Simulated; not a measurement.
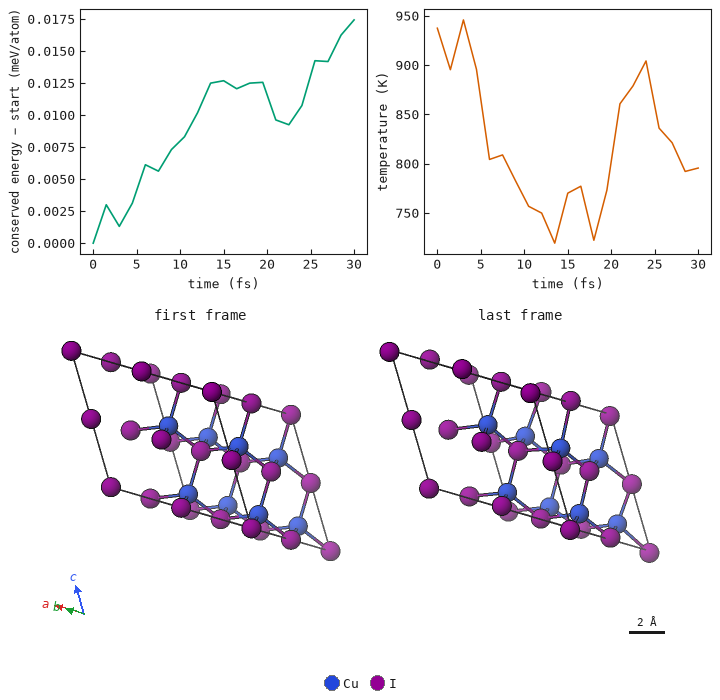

A Born-Oppenheimer molecular dynamics run of a 16-atom cell of CuI (built on the measured structure type), 30 fs long. A ball-and-stick model of the reduced simulation cell, seen from a free direction. Bonds to atoms that aren't drawn are left out. Lengths and directions refer to the drawn axes.

Level of theory: DFT, PBE, plane waves, PAW. Run with plane-wave cutoff 420 eV; k-point mesh 2 × 2 × 2; Fermi-Dirac smearing 0.086 eV; Langevin thermostat and barostat (NPT); set temperature 1000 K; time step 1.5 fs.

**How well is the energy conserved, and can the run be trusted?**

The conserved quantity stays between 0 and 0.017 meV per atom of its start. A straight-line fit has a slope that amounts to +0.014 meV per atom over 30 fs (under 0.1 % of the mean kinetic energy), and the ripple about it is under 0.1 % of the kinetic energy's fluctuation. With a drift under 2 % and a ripple under 7 %, the integration is accurate. The mean temperature in the second half is 812 K (standard deviation 52 K). The potential energy still changes at the end, so equilibrium isn't shown. The potential energy in the second half lies on average 24.0 meV per atom above the first frame. The mean pressure there is 2.2 GPa. The volume ends +0.9 % from the start.

Cost: a run of the PBE dynamics calculation behind this (16 atoms in its input) needed 6.8 min of wall time on 4 threads of Arm Neoverse N1, with a peak memory of 2.3 GiB. Launch command: `dft run input.yaml --threads 4 --pin off --max-ram 3686MiB --backend cpu --events-out ev --progress --plain --runs-dir out`. The host was shared, so the time is rough. The program was a development build.
